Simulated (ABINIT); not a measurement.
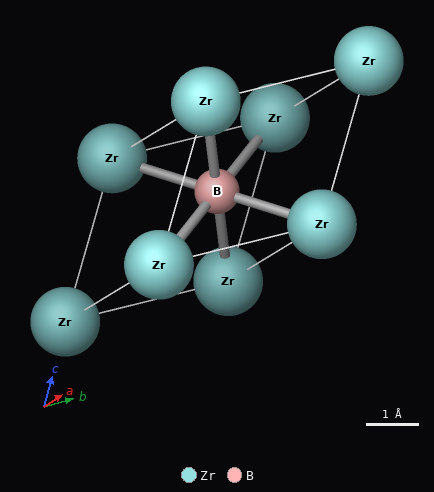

The input geometry (ball-and-stick view of the reduced cell, seen at an oblique angle). An atom can appear more than once, as a periodic image.

**Geometry relaxation, with input and output: ZrB**

- system: ZrB (Immm, 2 atoms in the cell)
- method: Kohn-Sham DFT of a periodic cell, PBE, JTH PAW PBE v2.0, no spin polarisation (ABINIT 10.8.3)

The structure derives from an entry of the Crystallography Open Database. The geometry was changed: shear strain of -2 %.

Log
```
.Version 10.8.3 of ABINIT
 Symmetries : space group Im m m (# 71); Bravais oI (body-center ortho.)
================================================================================
 Values of the parameters that define the memory need of the present run
     intxc =       0    ionmov =       2      iscf =      17    lmnmax =      18
     lnmax =       6     mgfft =      24  mpssoang =       3    mqgrid =    3001
     natom =       2  nloc_mem =       2    nspden =       1   nspinor =       1
    nsppol =       1      nsym =       8    n1xccc =       1    ntypat =       2
    occopt =       3   xclevel =       2
       mpw =         577          nfft =       13824          nkpt =          95
 PAW method is used; the additional fine FFT grid is defined by:
   mgfftf=        36    nfftf =     46656
================================================================================
================================================================================

--------------------------------------------------------------------------------
------------- Echo of variables that govern the present computation ------------
--------------------------------------------------------------------------------
 -outvars: echo values of preprocessed input variables --------
            acell      1.8897261259E+00  1.8897261259E+00  1.8897261259E+00 Bohr
              amu      9.12240000E+01  1.08110000E+01
          chkprim           0
      chksymtnons           0
             ecut      1.70000000E+01 Hartree
           ionmov           2
                       outvar_i_n : Printing only first  50 k-points.
              ixc          11
                       outvar_i_n : Printing only first  50 k-points.
         kptrlatt        8    0    0      0    8    0      0    0    8
          kptrlen      4.92109789E+01
            natom           2
            nband          12
            ngfft          24      24      24
          ngfftdg          36      36      36
             nkpt          95
            nstep         100
             nsym           8
            ntime          60
           ntypat           2
                       prtocc : prtvol=0, do not print more k-points.
           occopt           3
        pawecutdg      3.40000000E+01 Hartree
         pawxcdev           0
           prtden           0
        prtebands           0
           prteig           0
            prtwf           0
            rprim     -2.3250000000E-02  2.3250000000E+00  2.3250000000E+00
                       2.3250000000E+00 -2.3250000000E-02  2.3250000000E+00
                       2.3017500000E+00  2.3017500000E+00  0.0000000000E+00
          spgroup          71
           tolmxf      2.00000000E-04
           tolsym      1.00000000E-06
           tolvrs      1.00000000E-09
           tsmear      1.83747000E-03 Hartree
            typat      1  2
           useylm           1
                       outvars : Printing only first  50 k-points.
           xangst      0.0000000000E+00  0.0000000000E+00  0.0000000000E+00
                       2.3017500000E+00  2.3017500000E+00  2.3250000000E+00
            xcart      0.0000000000E+00  0.0000000000E+00  0.0000000000E+00
                       4.3496771103E+00  4.3496771103E+00  4.3936132427E+00
             xred      0.0000000000E+00  0.0000000000E+00  0.0000000000E+00
                       5.0000000000E-01  5.0000000000E-01  5.0000000000E-01
            znucl       40.00000    5.00000

================================================================================

 chkinp: Checking input parameters for consistency.

================================================================================
== DATASET  1 ==================================================================

--- !DatasetInfo
iteration_state: {dtset: 1, }
dimensions: {natom: 2, nkpt: 95, mband: 12, nsppol: 1, nspinor: 1, nspden: 1, mpw: 577, }
cutoff_energies: {ecut:  17.0, pawecutdg:  34.0, }
electrons: {nelect:   1.50000000E+01, charge:   0.00000000E+00, occopt:   3.00000000E+00, tsmear:   1.83747000E-03, }
meta: {optdriver: 0, ionmov: 2, optcell: 0, iscf: 17, paral_kgb: 0, }
...

 Exchange-correlation functional for the present dataset will be:
  GGA: Perdew-Burke-Ernzerhof functional - ixc=11
  J.P.Perdew, K.Burke, M.Ernzerhof, PRL 77, 3865 (1996)

 Real(R)+Recip(G) space primitive vectors, cartesian coordinates (Bohr,Bohr^-1):
 R(1)= -0.0439361  4.3936132  4.3936132  G(1)= -0.1126748  0.1126748  0.1138016
 R(2)=  4.3936132 -0.0439361  4.3936132  G(2)=  0.1126748 -0.1126748  0.1138016
 R(3)=  4.3496771  4.3496771  0.0000000  G(3)=  0.1149511  0.1149511 -0.1138016
 Unit cell volume ucvol=  1.6961023E+02 bohr^3
 Angles (23,13,12)=  6.03310657E+01  6.03310657E+01  6.06610286E+01 degrees

 Coarse grid specifications (used for wave-functions):

 getcut: wavevector=  0.0000  0.0000  0.0000  ngfft=  24  24  24
         ecut(hartree)=     17.000   => boxcut(ratio)=   2.08122

 Fine grid specifications (used for densities):

 getcut: wavevector=  0.0000  0.0000  0.0000  ngfft=  36  36  36
         ecut(hartree)=     34.000   => boxcut(ratio)=   2.20746

 getcut : COMMENT -
  Note that boxcut > 2.2 ; recall that boxcut=Gcut(box)/Gcut(sphere) = 2
  is sufficient for exact treatment of convolution.
  Such a large boxcut is a waste : you could raise ecut
  e.g. ecut=   41.419635 Hartrees makes boxcut=2

--- Pseudopotential description ------------------------------------------------
- pspini: atom type   1  psp file is ./Zr.GGA_PBE-JTH.xml
 Pseudopotential format is: paw10
 basis_size (lnmax)=  6 (lmn_size= 18), orbitals=   0   0   1   1   2   2
 Spheres core radius: rc_sph= 2.22030268
 Shapefunction is BESSEL type: shapef(r,l)=aa(1,l)*jl(q(1,l)*r)+aa(2,l)*jl(q(2,l)*r)
 Radius for shape functions =  2.22030268
 Compensation charge density is not taken into account in XC energy/potential

- pspini: atom type   2  psp file is ./B.GGA_PBE-JTH.xml
 Pseudopotential format is: paw10
 basis_size (lnmax)=  4 (lmn_size=  8), orbitals=   0   0   1   1
 Spheres core radius: rc_sph= 1.70616958
 Shapefunction is SIN type: shapef(r)=[sin(pi*r/rshp)/(pi*r/rshp)]**2
 Radius for shape functions =  1.40269776
 Compensation charge density is not taken into account in XC energy/potential

   2.96918609E+02                                ecore*ucvol(ha*bohr**3)
--------------------------------------------------------------------------------

================================================================================

=== [ionmov= 2] Broyden-Fletcher-Goldfarb-Shanno method (forces)
================================================================================

--- Iteration: ( 1/60) Internal Cycle: (1/1)
--------------------------------------------------------------------------------

---SELF-CONSISTENT-FIELD CONVERGENCE--------------------------------------------

--- !BeginCycle
iteration_state: {dtset: 1, itime: 1, icycle: 1, }
solver: {iscf: 17, nstep: 100, nline: 4, wfoptalg: 10, }
tolerances: {tolvrs: 1.00E-09, }
...

     iter   Etot(hartree)      deltaE(h)  residm     nres2
 ETOT  1  -50.346336937784    -5.035E+01 3.696E-01 1.370E+01
 ETOT  2  -50.385566667638    -3.923E-02 6.941E-02 1.007E+00
 ETOT  3  -50.385126616859     4.401E-04 5.971E-03 1.596E-01
 ETOT  4  -50.385204900921    -7.828E-05 1.193E-03 1.975E-03
 ETOT  5  -50.385207185831    -2.285E-06 2.301E-04 1.621E-04
 ETOT  6  -50.385207477565    -2.917E-07 2.713E-04 3.443E-06
 ETOT  7  -50.385207466386     1.118E-08 1.887E-04 8.602E-08
 ETOT  8  -50.385207466511    -1.248E-10 2.800E-04 1.479E-08
 ETOT  9  -50.385207466502     8.747E-12 2.661E-04 1.204E-09
 ETOT 10  -50.385207466501     4.619E-13 2.377E-04 2.075E-11

 At SCF step   10       nres2   =  2.07E-11 < tolvrs=  1.00E-09 =>converged.

 Cartesian components of stress tensor (hartree/bohr^3)
  sigma(1 1)= -1.18397278E-03  sigma(3 2)=  0.00000000E+00
  sigma(2 2)= -1.18397278E-03  sigma(3 1)=  0.00000000E+00
  sigma(3 3)= -1.18811045E-03  sigma(2 1)= -3.09316297E-05

--- !ResultsGS
iteration_state: {dtset: 1, itime: 1, icycle: 1, }
comment   : Summary of ground state results
lattice_vectors:
- [ -0.0439361,   4.3936132,   4.3936132, ]
- [  4.3936132,  -0.0439361,   4.3936132, ]
- [  4.3496771,   4.3496771,   0.0000000, ]
lattice_lengths: [   6.21366,    6.21366,    6.15137, ]
lattice_angles: [ 60.331,  60.331,  60.661, ] # degrees, (23, 13, 12)
lattice_volume:   1.6961023E+02
convergence: {deltae:  4.619E-13, res2:  2.075E-11, residm:  2.377E-04, diffor: null, }
etotal    :  -5.03852075E+01
entropy   :   0.00000000E+00
fermie    :   4.14165300E-01
cartesian_stress_tensor: # hartree/bohr^3
- [ -1.18397278E-03,  -3.09316297E-05,   0.00000000E+00, ]
- [ -3.09316297E-05,  -1.18397278E-03,   0.00000000E+00, ]
- [  0.00000000E+00,   0.00000000E+00,  -1.18811045E-03, ]
pressure_GPa:   3.4874E+01
xred      :
- [  0.0000E+00,   0.0000E+00,   0.0000E+00, Zr]
- [  5.0000E-01,   5.0000E-01,   5.0000E-01,  B]
cartesian_forces: # hartree/bohr
- [ -0.00000000E+00,  -0.00000000E+00,  -0.00000000E+00, ]
- [ -0.00000000E+00,  -0.00000000E+00,  -0.00000000E+00, ]
force_length_stats: {min:   0.00000000E+00, max:   0.00000000E+00, mean:   0.00000000E+00, }
...

 Integrated electronic density in atomic spheres:
 ------------------------------------------------
 Atom  Sphere_radius  Integrated_density
    1        2.22030          9.19506975
    2        1.70617          1.80830575

---OUTPUT-----------------------------------------------------------------------

 Cartesian coordinates (xcart) [bohr]
  0.00000000000000E+00  0.00000000000000E+00  0.00000000000000E+00
  4.34967711030824E+00  4.34967711030824E+00  4.39361324273559E+00
 Reduced coordinates (xred)
  0.00000000000000E+00  0.00000000000000E+00  0.00000000000000E+00
  5.00000000000000E-01  5.00000000000000E-01  5.00000000000000E-01
 Cartesian forces (fcart) [Ha/bohr]; max,rms= 0.00000E+00 0.00000E+00 (free atoms)
 -0.00000000000000E+00 -0.00000000000000E+00 -0.00000000000000E+00
 -0.00000000000000E+00 -0.00000000000000E+00 -0.00000000000000E+00
 Gradient of E wrt nuclear positions in reduced coordinates (gred)
 -0.00000000000000E+00 -0.00000000000000E+00  0.00000000000000E+00
 -0.00000000000000E+00 -0.00000000000000E+00  0.00000000000000E+00
 Total energy (etotal) [Ha]= -5.03852074665014E+01

 At Broyd/MD step   1, gradients are converged :
  max grad (force/stress) = 0.0000E+00 < tolmxf= 2.0000E-04 ha/bohr (free atoms)

================================================================================

 ----iterations are completed or convergence reached----

 Mean square residual over all n,k,spin=   63.088E-08; max=  23.772E-05
 reduced coordinates (array xred) for    2 atoms
       0.000000000000      0.000000000000      0.000000000000
       0.500000000000      0.500000000000      0.500000000000
 rms dE/dt=  0.0000E+00; max dE/dt=  0.0000E+00; dE/dt below (all hartree)
    1       0.000000000000      0.000000000000      0.000000000000
    2       0.000000000000      0.000000000000      0.000000000000

 cartesian coordinates (angstrom) at end:
    1      0.00000000000000     0.00000000000000     0.00000000000000
    2      2.30175000000000     2.30175000000000     2.32500000000000

 cartesian forces (hartree/bohr) at end:
    1     -0.00000000000000    -0.00000000000000    -0.00000000000000
    2     -0.00000000000000    -0.00000000000000    -0.00000000000000
 frms,max,avg= 0.0000000E+00 0.0000000E+00   0.000E+00  0.000E+00  0.000E+00 h/b

 cartesian forces (eV/Angstrom) at end:
    1     -0.00000000000000    -0.00000000000000    -0.00000000000000
    2     -0.00000000000000    -0.00000000000000    -0.00000000000000
 frms,max,avg= 0.0000000E+00 0.0000000E+00   0.000E+00  0.000E+00  0.000E+00 e/A
 length scales=  1.889726125908  1.889726125908  1.889726125908 bohr
              =  1.000000000000  1.000000000000  1.000000000000 angstroms
 Fermi (or HOMO) energy (hartree) =   0.41417   Average Vxc (hartree)=  -0.45083
 Eigenvalues (hartree) for nkpt=  95  k points:
 kpt#   1, nband= 12, wtk=  0.00195, kpt=  0.0000  0.0000  0.0000 (reduced coord)
  -1.30622   -0.48883   -0.48818   -0.48755    0.10712    0.47887    0.48366    0.48916
   0.54946    0.54988    0.55139    0.55605
      occupation numbers for kpt#   1
   2.00000    2.00000    2.00000    2.00000    2.00000    0.00000    0.00000    0.00000
   0.00000    0.00000    0.00000    0.00000
 prteigrs : prtvol=0 or 1, do not print more k-points.

--- !EnergyTerms
iteration_state     : {dtset: 1, itime: 1, icycle: 1, }
comment             : Components of total free energy in Hartree
kinetic             :  1.40860743963574E+01
hartree             :  6.92560334951690E+00
xc                  : -8.00525543567758E+00
Ewald energy        : -4.43806009574135E+01
psp_core            :  1.75059377475723E+00
local_psp           : -3.21118100815587E+01
PAW spherical_terms :  1.13505849257837E+01
internal            : -5.03848100282346E+01
'-kT*entropy'       : -3.95756480371700E-04
total_energy        : -5.03852057847150E+01
total_energy_eV     : -1.37105129569112E+03
...

--- !EnergyTermsDC
iteration_state     : {dtset: 1, itime: 1, icycle: 1, }
comment             : '"Double-counting" decomposition of free energy'
band_energy         : -3.37260152199538E+00
Ewald energy        : -4.43806009574135E+01
psp_core            :  1.75059377475723E+00
xc_dc               : -5.70365984038455E+00
PAW spherical_terms :  1.32145683501521E+00
internal            : -5.03848117100210E+01
'-kT*entropy'       : -3.95756480371700E-04
total_energy_dc     : -5.03852074665014E+01
total_energy_dc_eV  : -1.37105134145485E+03
...

--- !EnergyTermsWithPAWCore
iteration_state     : {dtset: 1, itime: 1, icycle: 1, }
comment             : 'Components of total free energy, including PAW core contributions'
Total energy        : -3.62366155727595E+03
Total energy DC     : -3.62366155895774E+03
Total energy (eV)   : -9.86048542597489E+04
Total energy DC (eV): -9.86048543055127E+04
...

 Cartesian components of stress tensor (hartree/bohr^3)
  sigma(1 1)= -1.18397278E-03  sigma(3 2)=  0.00000000E+00
  sigma(2 2)= -1.18397278E-03  sigma(3 1)=  0.00000000E+00
  sigma(3 3)= -1.18811045E-03  sigma(2 1)= -3.09316297E-05

-Cartesian components of stress tensor (GPa)         [Pressure=  3.4874E+01 GPa]
- sigma(1 1)= -3.48336817E+01  sigma(3 2)=  0.00000000E+00
- sigma(2 2)= -3.48336817E+01  sigma(3 1)=  0.00000000E+00
- sigma(3 3)= -3.49554161E+01  sigma(2 1)= -9.10039964E-01

== END DATASET(S) ==============================================================
================================================================================

 -outvars: echo values of variables after computation  --------
            acell      1.8897261259E+00  1.8897261259E+00  1.8897261259E+00 Bohr
           etotal     -5.0385207467E+01
            fcart     -0.0000000000E+00 -0.0000000000E+00 -0.0000000000E+00
                      -0.0000000000E+00 -0.0000000000E+00 -0.0000000000E+00
            rprim     -2.3250000000E-02  2.3250000000E+00  2.3250000000E+00
                       2.3250000000E+00 -2.3250000000E-02  2.3250000000E+00
                       2.3017500000E+00  2.3017500000E+00  0.0000000000E+00
           strten     -1.1839727760E-03 -1.1839727760E-03 -1.1881104450E-03
                       0.0000000000E+00  0.0000000000E+00 -3.0931629678E-05
           xangst      0.0000000000E+00  0.0000000000E+00  0.0000000000E+00
                       2.3017500000E+00  2.3017500000E+00  2.3250000000E+00
             xred      0.0000000000E+00  0.0000000000E+00  0.0000000000E+00
                       5.0000000000E-01  5.0000000000E-01  5.0000000000E-01
 Calculation completed.
```

This output came from the following input.

Input file
```
# Pseudopotentials
pp_dirpath "./"
pseudos "Zr.GGA_PBE-JTH.xml, B.GGA_PBE-JTH.xml"

# Structure
acell 3*1.0 Angstrom
rprim
    -0.0232500000     2.3250000000     2.3250000000
     2.3250000000    -0.0232500000     2.3250000000
     2.3017500000     2.3017500000     0.0000000000
ntypat 2
znucl 40 5
natom 2
typat 1 2
xred
     0.0000000000     0.0000000000     0.0000000000
     0.5000000000     0.5000000000     0.5000000000
chkprim 0
chksymtnons 0
tolsym 1.0e-6

# Plane-wave basis
ecut 17.0
pawecutdg 34.0
pawxcdev 0

# k points
kptopt 1
ngkpt 8 8 8
nshiftk 1
shiftk 0.0 0.0 0.0

# Exchange and correlation
ixc 11

# Bands and occupations
nband 12
occopt 3
tsmear 0.00183747

# SCF cycle
nstep 100
tolvrs 1.0e-9

# Output
iomode 3
prtwf 0
prtden 0
prteig 0
prtebands 0

# Relaxation
ionmov 2
ntime 60
tolmxf 0.0002
```

Command:
```bash
abinit run.abi > log 2>&1
```

Key numbers

```tsv
quantity	value
outcome	converged
space group (tolerance 0.01 Å)	Immm (71)
electrons treated	15
free energy	−1371.0513 eV
Fermi energy	11.270 eV
gap on the k-point mesh	none (metallic)
pressure	34.87 GPa
final volume	25.13 Å³
largest force (length of the vector)	under 0.001 eV/Å
hardware	1 thread of Arm Neoverse V1, 24 GiB of memory available, shared host
wall time	20 s
peak memory	0.11 GiB
```

Remarks

The cell is under a pressure of 35 GPa at this level, so it is not at its equilibrium volume.
